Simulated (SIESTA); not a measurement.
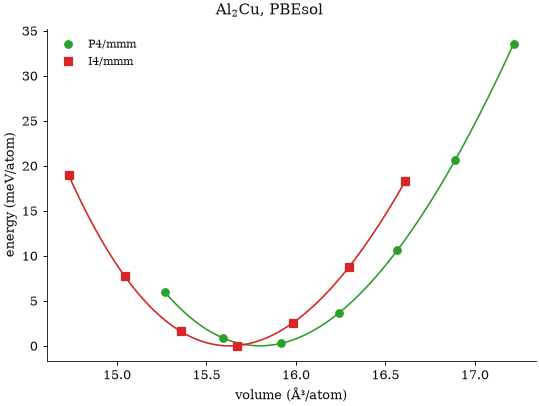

How it was computed, with SIESTA 5.4.2: DFT in numerical atomic orbitals with pseudopotentials, no spin polarisation; energies at scaled volumes of the given cell, shape and fractions fixed, counted from the fit's minimum, third-order Birch-Murnaghan fit. Level: PBEsol.

- occupations: Fermi–Dirac
- smearing width: 0.05 eV
- potentials: PseudoDojo 0.4 standard, converted to PSML, two zetas on semicore shells

Energy against volume, with one curve for each structure, for Al₂Cu. Each energy curve has its own zero, so the curves don't rank the structures.

Settings that differ: P4/mmm: k mesh 7×7×9; I4/mmm: k mesh 9×9×9.

The fitted equilibrium volumes, smallest first, are I4/mmm 15.628, P4/mmm 15.799 Å³/atom. The fitted bulk moduli, smallest first, are P4/mmm 100.1, I4/mmm 105.9 GPa.

Note: mulliken charges of long orbitals; short basis over semicore shells; the atomic fractions, and in a volume scan the shape, are frozen while scaling, which makes layered, chain and framework solids too stiff.

Time and hardware: of two timed runs behind this (PBEsol equation of state; inputs of 3 atoms), the shorter took 20 min of wall time and the longer 21 min, on one thread of Arm Neoverse V2. The hosts were shared with other jobs.
